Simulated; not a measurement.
TiSi₁₅C₁₆ (charge −1): geometry relaxation (part 1 of 2)

The run: geometry relaxation of TiSi₁₅C₁₆ (defect cell, 32 atoms in the cell, total charge −1). Method and program: DFT LDA, scalar-relativistic, plane waves, PAW, spin-polarised.

The structure derives from a Materials Project entry. It belongs to a series of runs on one base structure; here: Ti on a Si site (b), charge -1, atoms relaxed at the host's cell, started again with a moment of 3 μB.

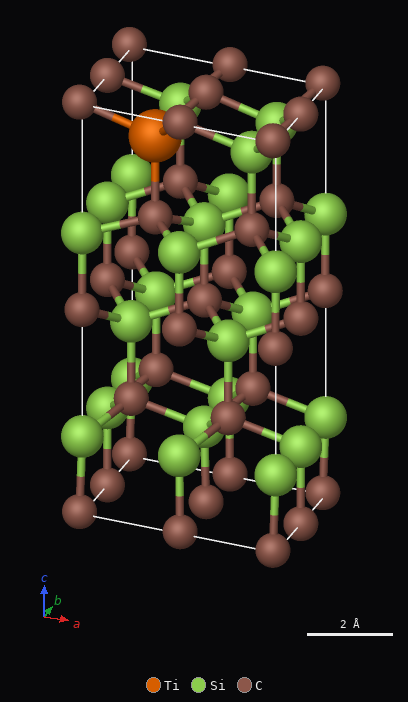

**Figure 1.** The starting structure (ball-and-stick view of the cell of the calculation, seen slightly off an axis). Near neighbours in the crystal (not all of them lie inside the picture): Ti has 4 C at 1.98 Å; Si has 4 C at 1.83 to 1.89 Å; C has 3 Si at 1.83 to 1.85 Å and 1 Ti at 1.98 Å; C has 4 Si at 1.85 to 1.89 Å.

### Results in brief

| quantity | value |
| --- | --- |
| outcome | converged |
| electrons treated | 137 |
| free energy | −15462.8141 eV |
| Fermi energy | 11.961 eV |
| gap on the k-point mesh | none (metallic) |
| net moment of the cell | 0.25 μB |
| integrated absolute moment | 0.28 μB |
| final volume | 324.42 Å³ |
| largest force (length of the vector) at the end | 0.005 eV/Å |
| hardware | 4 threads of Intel Xeon @ 2.50GHz (Skylake/Cascade Lake), 189 GiB of memory available, shared host |
| wall time | 45 s (CPU time 2.6 min) |
| peak memory | 1.4 GiB |

### Remarks

Notes on the run: starting moments were lost or changed. The k-point mesh may be coarse for a cell of this size, so the results may not be converged.

### The input
```yaml
crystal:
  lattice:
    - [6.116843597, -5.7e-09, 0.0]
    - [-3.0584217935, 5.2973419489, 0.0]
    - [0.0, 0.0, 10.0121483264]
  atoms:
    - { symbol: Ti, position: [0.3340010017, 0.1675407205, 0.9316670578], spin: 3.0 }
    - { symbol: Si, position: [0.3350375931, 0.6680617508, 0.9393148064] }
    - { symbol: Si, position: [0.8335129782, 0.1665425252, 0.9393294034] }
    - { symbol: Si, position: [0.8335120211, 0.6680575571, 0.9393265009] }
    - { symbol: Si, position: [0.1668338624, 0.3347564981, 0.4392431851] }
    - { symbol: Si, position: [0.1668319968, 0.833177624, 0.4392351948] }
    - { symbol: Si, position: [0.6684081741, 0.3347560396, 0.4392425027] }
    - { symbol: Si, position: [0.6673544976, 0.8342272434, 0.4370461969] }
    - { symbol: Si, position: [0.0006887, 0.500887866, 0.6894981158] }
    - { symbol: Si, position: [3.7266e-05, 0.0005573729, 0.6863036425] }
    - { symbol: Si, position: [0.5009969614, 0.5015027841, 0.6863188749] }
    - { symbol: Si, position: [0.501004344, 0.0005634333, 0.686299147] }
    - { symbol: Si, position: [0.0001987288, 0.0006590855, 0.1897139645] }
    - { symbol: Si, position: [0.0006735676, 0.500878692, 0.1888744262] }
    - { symbol: Si, position: [0.5009504776, 0.0006646988, 0.1897123239] }
    - { symbol: Si, position: [0.5009406751, 0.5013855367, 0.1897196488] }
    - { symbol: C, position: [0.3340083845, 0.1675323815, 0.7336435438] }
    - { symbol: C, position: [0.3347616843, 0.6679218893, 0.7504653476] }
    - { symbol: C, position: [0.8336455638, 0.1668093382, 0.7504544697] }
    - { symbol: C, position: [0.8336461306, 0.6679191772, 0.7504634877] }
    - { symbol: C, position: [0.1668811583, 0.334706866, 0.2513289951] }
    - { symbol: C, position: [0.1668817508, 0.8332766504, 0.2513241389] }
    - { symbol: C, position: [0.6683025319, 0.3347018732, 0.2513306166] }
    - { symbol: C, position: [0.667347244, 0.834221334, 0.252664689] }
    - { symbol: C, position: [0.5019068795, 0.5033366811, 0.4993069589] }
    - { symbol: C, position: [0.5019092405, -0.0003314348, 0.4992934046] }
    - { symbol: C, position: [0.0006987303, 0.5009050858, 0.5021846616] }
    - { symbol: C, position: [-0.0017623823, -0.0003307661, 0.4992964087] }
    - { symbol: C, position: [-0.0128749984, -0.0059025016, 0.0057160318] }
    - { symbol: C, position: [0.0006878525, 0.5008880028, 0.0008306137] }
    - { symbol: C, position: [0.5074605476, -0.0058922914, 0.0057125504] }
    - { symbol: C, position: [0.5074506661, 0.5144033908, 0.0057412833] }
  host:
    lattice:
      - [3.0584217985, -2.9e-09, 0.0]
      - [-1.5292108968, 2.6486709744, 0.0]
      - [0.0, 0.0, 10.0121483264]
    atoms:
      - { symbol: Si, position: [0.6666666667, 0.3333333333, 0.9378414617] }
      - { symbol: Si, position: [0.3333333333, 0.6666666667, 0.4378414617] }
      - { symbol: Si, position: [0.0, 0.0, 0.6879005816] }
      - { symbol: Si, position: [0.0, 0.0, 0.1879005816] }
      - { symbol: C, position: [0.6666666667, 0.3333333333, 0.7498077831] }
      - { symbol: C, position: [0.3333333333, 0.6666666667, 0.2498077831] }
      - { symbol: C, position: [0.0, 0.0, 0.5004491737] }
      - { symbol: C, position: [0.0, 0.0, 0.0004491737] }
total_charge: -1
basis:
  ecutwfc: 420
  xc_grid: 2
kpoints:
  mp_grid: { grid: [2, 2, 2], shift: [0.0, 0.0, 0.0] }
hamiltonian:
  xc: lda
scf:
  occupations: { method: gaussian, width: 0.01 }
output:
  forces: true
  stress: false
  eigenvalues: true
  populations: true
  charged_corrections:
    defect_position: [0.33333333, 0.16666667, 0.93784146]
    epsilon: [[10.2735, 0.0, 0.0], [0.0, 10.2735, 0.0], [0.0, 0.0, 10.9573]]
  write_density: true
  write_potential: true
  elf: true
  volumetric_format: npy
magnetization:
  spin_polarized: true
relax:
  adjacent_minimum: "off"
  f_tol: 0.025
  max_steps: 45
```

Run as:
```bash
dft run input.yaml --threads 4 --pin off --max-ram 8192MiB --backend cpu --events-out ev --progress --plain --runs-dir out
```

### Log
```
Warning: at least one further symmetry operation maps every atom of the structure, as the run holds it, onto an atom to within 2.25e-5 (fractional), and is not used: no operation is sought that the atoms, as the run holds them, miss by more than 2.00e-5, twice crystal.symmetry.tolerance (1.0e-5). The run uses 1 unitary operations. The run imposes no operation that its atoms and lattice do not hold. Figures that only the operations left out would make equal are not made equal, and some can differ by far more than the structure misses those operations by: interpolated phonon frequencies and what the tetrahedron methods give by atom among them (crystal.symmetry.tolerance lists what is known). If the more symmetric structure is meant (of a frozen-density pass: in the run whose state it reads), write the positions to more decimals or symmetrise them. If the atoms are displaced on purpose, the operation is rightly left out
Warning: where an SCF of this run starts from atoms to list the orders of its open shells, Ti (site 0, from 0) starts with 2.00 μB on its 3d shell, in the place of the 3.00 μB that the deck gives it: its open shells can hold no more by Hund's first rule. To start from spheres of the given moment, type scf.initial_density.shell_occupations: []
Engine: dft, x86_64-unknown-linux-gnu
Pseudopotentials: kind: paw
Pseudopotential: Ti, paw, valence charge 12, recommended cutoff 420 eV (normal), Ti.paw
Pseudopotential: Si, paw, valence charge 4, recommended cutoff 420 eV (normal), Si.paw
Pseudopotential: C, paw, valence charge 4, recommended cutoff 420 eV (normal), C.paw
Functional definition: SPW92
  exchange = slater_x
  correlation = pw_c
Crystal: 32 atoms, lattice volume = 324.424 Å³
Basis set: ecut = 420 eV, 6339 PW (Γ), exchange–correlation on 90×90×144 points (8 copies of the dense FFT grid, shifted against one another)
Bands: 102, of which v1, the nominal top of the filled ones, is band 69 counted from 1 (68 counted from 0)
Symmetry: 1 space group operations
Space group: P1 (ITA 1), of the structure as read, at distance tolerance 6.9e-5 Å
Magnetic group: BNS 1.1 (UNI 1), of the structure as read, at distance tolerance 6.9e-5 Å
k-points: 8
Non-local potential: Ti, projectors of the file, l = 0: 3, l = 1: 2, l = 2: 3, l = 3: 1
Non-local potential: Si, projectors of the file, l = 0: 2, l = 1: 2, l = 2: 2
Non-local potential: C, projectors of the file, l = 0: 2, l = 1: 2, l = 2: 1
PAW form: soft (Blöchl's): semilocal exchange-correlation on the pseudo side does not see the compensation charge
PAW frozen core: Ti, regenerated for the run's functional, and the local potential with it (the file was generated under x = pbe(κ = 0.804, μ = 0.2195149727645171), c = pbe(β = 0.06672455060314922))
PAW frozen core: Si, regenerated for the run's functional, and the local potential with it (the file was generated under x = pbe(κ = 0.804, μ = 0.2195149727645171), c = pbe(β = 0.06672455060314922))
PAW frozen core: C, regenerated for the run's functional, and the local potential with it (the file was generated under x = pbe(κ = 0.804, μ = 0.2195149727645171), c = pbe(β = 0.06672455060314922))
PAW one-centre angular grid: Ti, 590 points (default); XC on 64 Gauss nodes
PAW one-centre angular grid: Si, 110 points (default); XC on 64 Gauss nodes
PAW one-centre angular grid: C, 110 points (default); XC on 64 Gauss nodes
Initial density: superposition of atomic densities (chi_scale 0.1, normalization cell, long waves kept (reshape's long-wave potential 0.41 eV rms))
Starting moments: Σ|m| = 3 μB on 1 of 32 sites
Initial wavefunctions: pseudopotential atomic-orbital guess
Functional: x = slater, c = lda
SCF iter   1: F=—  HF=-15492.462965 eV  |F-HF|=—  |Δ(HF+E_count)|=         —  Δρ=7.93e-2 (↑7.77e-2 ↓7.93e-2)  dr2=9.90e1  dr2_m=4.45e-1  M=1.000 μB ∫|m|=1.286 μB  β_m=0.30  ethr=3.10e-3  ⟨swp⟩=6.0  Hψ=7302  notcnv=0  defer=184
Mixer restart at iter 1: flushing history
preconditioner: auto → Resta (q_TF=auto, 2.363 Å⁻¹)  ε∞=4.5  [insulator: Δε(μ)=0.047 eV  Ē_g=12.543 eV  σ=0.010 eV  W_gap=0.66  n_scr=66 (ndim 8)  ℏωp=23.4 eV  f_vac=0.000  D(μ)=19.28/eV (n_scr^D=196)  ε∞_Penn≈4.5]
spin=Collinear: Resta preconditioning applied to the charge; magnetization (m = ρ↑ − ρ↓) channel mixes plain (no charge-response kernel on spin).
SCF iter   2: F=—  HF=-15471.379588 eV  |F-HF|=—  |Δ(HF+E_count)|=    2.11e1  Δρ=4.49e-2 (↑4.29e-2 ↓4.49e-2)  dr2=3.13e1  dr2_m=2.62e-1  M=1.000 μB ∫|m|=1.280 μB  β_m=0.48  ethr=3.10e-3  ⟨swp⟩=3.0  Hψ=3047  notcnv=0  defer=452
SCF iter   3: F=—  HF=-15462.803946 eV  |F-HF|=—  |Δ(HF+E_count)|=    8.58e0  Δρ=1.49e-2 (↑1.49e-2 ↓1.28e-2)  dr2=1.14e0  dr2_m=2.10e-1  M=0.252 μB ∫|m|=0.903 μB  β_m=0.66  ethr=3.10e-3  ⟨swp⟩=3.0  Hψ=2823  notcnv=0  defer=452
SCF iter   4: F=—  HF=-15462.754904 eV  |F-HF|=—  |Δ(HF+E_count)|=   4.90e-2  Δρ=6.36e-3 (↑5.21e-3 ↓6.36e-3)  dr2=2.77e-1  dr2_m=4.85e-2  M=0.250 μB ∫|m|=0.636 μB  β_m=0.80  ethr=8.32e-4  ⟨swp⟩=2.2  Hψ=2045  notcnv=0  defer=455
SCF iter   5: F=—  HF=-15462.815252 eV  |F-HF|=—  |Δ(HF+E_count)|=         —  Δρ=2.14e-3 (↑1.87e-3 ↓2.14e-3)  dr2=9.00e-3  dr2_m=1.05e-2  M=0.250 μB ∫|m|=0.321 μB  β_m=0.80  ethr=2.02e-4  ⟨swp⟩=2.8  Hψ=2268  notcnv=0  defer=455
SCF iter   6: F=—  HF=-15462.813964 eV  |F-HF|=—  |Δ(HF+E_count)|=   1.29e-3  Δρ=7.49e-4 (↑7.49e-4 ↓3.44e-4)  dr2=2.49e-3  dr2_m=5.79e-4  M=0.250 μB ∫|m|=0.290 μB  β_m=0.86  ethr=6.57e-6  ⟨swp⟩=2.5  Hψ=2824  notcnv=0  defer=458
SCF iter   7: F=—  HF=-15462.814327 eV  |F-HF|=—  |Δ(HF+E_count)|=   3.63e-4  Δρ=3.36e-4 (↑1.90e-4 ↓3.36e-4)  dr2=1.51e-3  dr2_m=9.06e-5  M=0.250 μB ∫|m|=0.281 μB  β_m=0.77  ethr=1.82e-6  ⟨swp⟩=2.4  Hψ=2833  notcnv=0  defer=458
SCF iter   8: F=—  HF=-15462.814107 eV  |F-HF|=—  |Δ(HF+E_count)|=   2.20e-4  Δρ=6.29e-5 (↑5.58e-5 ↓6.29e-5)  dr2=1.14e-5  dr2_m=8.79e-6  M=0.250 μB ∫|m|=0.279 μB  β_m=0.80  ethr=1.10e-6  ⟨swp⟩=2.2  Hψ=2121  notcnv=0  defer=458
SCF iter   9: F=—  HF=-15462.814107 eV  |F-HF|=—  |Δ(HF+E_count)|=   2.32e-7  Δρ=1.18e-5 (↑1.18e-5 ↓1.07e-5)  dr2=5.37e-7  dr2_m=2.69e-7  M=0.250 μB ∫|m|=0.278 μB  β_m=0.90  ethr=8.33e-9  ⟨swp⟩=2.0  Hψ=2673  notcnv=0  defer=458
SCF iter  10: F=—  HF=-15462.814107 eV  |F-HF|=—  |Δ(HF+E_count)|=   1.52e-7  Δρ=3.88e-6 (↑3.51e-6 ↓3.88e-6)  dr2=1.98e-7  dr2_m=7.01e-9  M=0.250 μB ∫|m|=0.277 μB  β_m=0.79  ethr=3.92e-10  ⟨swp⟩=2.0  Hψ=2728  notcnv=0  defer=458
SCF iter  11: F=-15462.814107 eV  HF=-15462.814107 eV  |F-HF|=1.27e-8  |Δ(HF+E_count)|=   6.79e-9  Δρ=1.07e-6 (↑8.86e-7 ↓1.07e-6)  dr2=1.58e-8  dr2_m=1.15e-9  M=0.250 μB ∫|m|=0.277 μB  ethr=1.44e-10  ⟨swp⟩=17.1  Hψ=14673  notcnv=0
SCF 1 converged in 11 iterations: F = -15462.814107 eV  dr2 = 1.58e-8
  greatest PAW one-centre occupation: 0.999 electrons in one spin orbital (limit 2), on the Ti atom at site 0 (counted from 0), in its partial waves of l = 0
relax step   1: F+E_penalty+E_count = -15462.81410679 eV  Δ(F+E_penalty+E_count) = +0.000e0 eV  max|allowed force component| = 4.301e-3 eV/Å  Δτ_max = 0.0000 Å  (11 SCF iters, dr2 threshold 1.56e-5 eV, accepted)
Initial density: handed on by an earlier stage of this run
Starting moments: Σ|m| = 3 μB on 1 of 32 sites; this step starts from the density that it was given
Initial wavefunctions: those handed on with the density
iter 1 solved again at ethr=3.23e-12 eV; its pass at ethr=3.10e-3 eV (dr2=4.42e-9 eV) is discarded
SCF iter   1: F=—  HF=-15462.814107 eV  |F-HF|=—  |Δ(HF+E_count)|=         —  Δρ=8.42e-7 (↑8.18e-7 ↓8.42e-7)  dr2=4.41e-9  dr2_m=1.28e-9  M=0.250 μB ∫|m|=0.277 μB  β_m=0.65  ethr=3.23e-12  ⟨swp⟩=1.0  Hψ=3904  notcnv=0
preconditioner: auto → Resta (q_TF=auto, 2.363 Å⁻¹)  ε∞=5.1  [insulator: Δε(μ)=0.058 eV  Ē_g=11.556 eV  σ=0.010 eV  W_gap=1.00  n_scr=66 (ndim 8)  ℏωp=23.4 eV  f_vac=0.000  D(μ)=0.00/eV (n_scr^D=0)  ε∞_Penn≈5.1]
spin=Collinear: Resta preconditioning applied to the charge; magnetization (m = ρ↑ − ρ↓) channel mixes plain (no charge-response kernel on spin).
iter 2 did not close the SCF: its close was put off for a magnetic moment that had not settled (scf_convergence_deferred on its scf_iter line)
SCF iter   2: F=-15462.814107 eV  HF=-15462.814107 eV  |F-HF|=2.95e-10  |Δ(HF+E_count)|=  3.49e-10  Δρ=4.09e-7 (↑4.09e-7 ↓4.05e-7)  dr2=1.01e-9  dr2_m=3.17e-10  M=0.250 μB ∫|m|=0.277 μB  β_m=0.65  ethr=3.22e-12  ⟨swp⟩=5.1  Hψ=7361  notcnv=0
SCF iter   3: F=-15462.814107 eV  HF=-15462.814107 eV  |F-HF|=3.51e-10  |Δ(HF+E_count)|=  2.62e-10  Δρ=1.97e-7 (↑1.97e-7 ↓1.32e-7)  dr2=4.42e-10  dr2_m=3.13e-11  M=0.250 μB ∫|m|=0.277 μB  ethr=1.00e-12  ⟨swp⟩=4.5  Hψ=7037  notcnv=0
the starting moments were not kept: the SCF closed with an absolute magnetisation of 2.7e-1 μB, where they sum to 3 μB in size (1 site). That is at most 0.1 of that sum.
SCF 2 converged in 3 iterations: F = -15462.814107 eV  dr2 = 4.42e-10
relax step   2: F+E_penalty+E_count = -15462.81410680 eV  Δ(F+E_penalty+E_count) = -1.175e-8 eV  max|allowed force component| = 4.263e-3 eV/Å  Δτ_max = 0.0000 Å  (3 SCF iters, accepted)
```

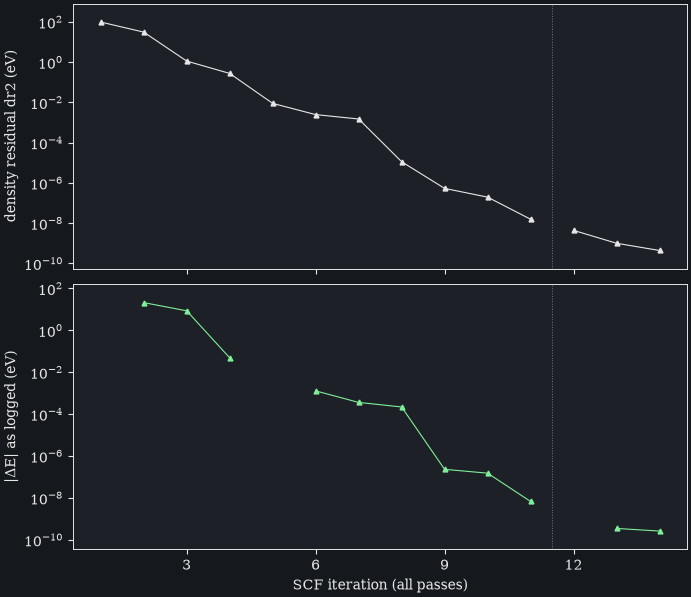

**Figure 2.** Convergence of the self-consistent field: density residual dr2 and size of the energy change against the SCF iteration. The dotted lines part the SCF passes of the relaxation: geometry steps, rejected trials and re-solves on a re-selected basis. The passes take 11 and 3 iterations.

```
SCF converged after 3 iterations
Magnetization: 0.2500 μB (68.6250 up, 68.3750 down)
Absolute magnetization: 0.2776 μB (∫|ρ↑−ρ↓|, with the PAW one-centre terms)
Spin contamination: 0.0011 ħ² per cell (⟨S²⟩ above its minimum at these occupations)
Per-site moments (μB) at R_I (Å): [(0.08096348095648491, 0.8173477758716666), (0.0032242850943928424, 0.7637807083279209), (0.0032278937007059697, 0.7637729359951737), (0.0032249603135966346, 0.763756816531214), (-0.000196544677694702, 0.7712208197170662), (-0.00019675300547122846, 0.7712089398989421), (-0.00019643634755284618, 0.7712358339633036), (-0.00015977052704629097, 0.7614976900545264), (0.0001390140679174259, 0.7722027476867265), (0.0011812434971465893, 0.7555144188366606), (0.0011916530381323454, 0.7554966297311989), (0.0011845603876266448, 0.7555061148764799), (0.001779746794372598, 0.7604503259205256), (0.0003771133286779867, 0.7707273719406633), (0.0017842304314453958, 0.7604573756716442), (0.0017915586768720627, 0.7603649903183531), (-0.0002128060991369376, 0.7554966297311989), (0.0006810657465605426, 0.7722059440114876), (0.0006767223384551962, 0.7722027476867265), (0.0006791310040243038, 0.7722052909598648), (0.0007185811610213257, 0.7707423894420057), (0.0007288945830008425, 0.7707738573466769), (0.0007126345419600671, 0.7707273719406633), (0.0004143791324783658, 0.7614976900545264), (4.523296754802914e-6, 0.7674088091818642), (2.7314769531447234e-6, 0.7673818524544223), (-0.00024355701962016705, 0.7712089398989421), (2.1280064474675545e-6, 0.7673788877906123), (0.00216063185905675, 0.7604503259205256), (-0.0006915460193185666, 0.7734902508714552), (0.0021722480222050927, 0.7604573756716442), (0.0021918620236621093, 0.7603649903183531)]
Free energy (F): -15462.814107 eV
Harris-Foulkes:  -15462.814107 eV  (|F-HF|=3.51e-10)
Internal energy: -15462.814107 eV  (E = F + TS)
E sigma→0 (E₀):  -15462.814107 eV
Entropy (-TS):   -0.000000 eV (-0.000 meV/atom)
Fermi energy:    11.960828 eV
--- Per-component energies (eV) ---
  E_band       = 300.962148
  E_kinetic    = 2451.819426
  E_local      = -2970.136714  (includes V_loc(G=0)·N_el)
  E_nonlocal   = 857.394386
  E_hartree    = 1076.277291
  E_xc         = -1736.810593
  E_vxc        = -1849.614017  (∫ρ·V_xc dr)
  E_paw        = -9764.523655  (= ΣΔE_a)
  E_vpaw       = -341.056663  (= ΣTr[D̂ρ^β])
  E_aug_tail   = 0.000317  (compensation charges beyond the density's cutoff)
  E_ewald      = -5379.430795
  E_core_change = 2.596231  (= ΣΔE_core)
  E_smearing   = -0.000000  (= −TS)
  E_closure    = 0.000000  (closes the sum)
  E_deformation_potential = -18.874331  (in the stress; not in F)
  Σ components = -15462.814107   (vs F -15462.814107, Δ=0.00e0)
--- Forces (eV/Å), atoms counted from 1 ---
  atom   1  Ti     0.00086782    -0.00093641     0.00321648
  atom   2  Si     0.00101335    -0.00116316     0.00123730
  atom   3  Si     0.00020358    -0.00080556    -0.00359705
  atom   4  Si    -0.00086749    -0.00103595    -0.00153418
  atom   5  Si     0.00092680    -0.00108745    -0.00196099
  atom   6  Si    -0.00055168     0.00166928    -0.00189366
  atom   7  Si    -0.00121962    -0.00061825    -0.00127793
  atom   8  Si    -0.00006259    -0.00074106    -0.00095929
  atom   9  Si    -0.00009158    -0.00010147     0.00125819
  atom  10  Si     0.00092097     0.00082672     0.00065055
  atom  11  Si    -0.00036683     0.00025173    -0.00102559
  atom  12  Si    -0.00073324     0.00029011     0.00150062
  atom  13  Si     0.00172467    -0.00070407     0.00150379
  atom  14  Si     0.00117781     0.00219953    -0.00055140
  atom  15  Si    -0.00254241    -0.00162195     0.00074331
  atom  16  Si    -0.00121129    -0.00172515     0.00175772
  atom  17  C     -0.00026273     0.00033773     0.00066023
  atom  18  C     -0.00031337    -0.00091544    -0.00172553
  atom  19  C      0.00014084     0.00114621     0.00108240
  atom  20  C      0.00053695    -0.00094919    -0.00008845
  atom  21  C      0.00082020    -0.00075431     0.00072461
  atom  22  C     -0.00018537     0.00082169    -0.00011810
  atom  23  C     -0.00038311    -0.00029617     0.00077551
  atom  24  C      0.00091276     0.00122684     0.00046675
  atom  25  C      0.00072508     0.00055957    -0.00001188
  atom  26  C      0.00045635     0.00022596     0.00103747
  atom  27  C     -0.00052820    -0.00086234     0.00140310
  atom  28  C      0.00030451    -0.00016871     0.00066752
  atom  29  C     -0.00004299     0.00201049     0.00011698
  atom  30  C      0.00037336    -0.00011103    -0.00053912
  atom  31  C     -0.00090160     0.00154427     0.00073602
  atom  32  C     -0.00084092     0.00148750    -0.00426374
  max |Σ_I F_I| component: 8.36e-6 eV/Å
--- Charged-cell corrections in eV (Makov–Payne, q = -1.000 e, ε = [10.274, 10.274, 10.957]) ---
  F (periodic)     = -15462.814107  (uncorrected; the corrections below are reported, never added to it)
  E_corr1          = +0.254806  (monopole, q²α_M/2ε̄L, of the cell on which ε is isotropic)
  F Makov-Payne    = -15462.559301  (F + E_corr1; no measured alignment; for a localised charge, not one spread in a band: unchecked)
  no potential alignment in this run, which stands beside a crystal: run the host's input off dft write-host-input, and read the two finished runs by dft place-levels (neither reads a slab, a wire or a sheet, whose cell leaves a vacuum)
--- Band table (eV; the first three rows and the last of 16) ---
```
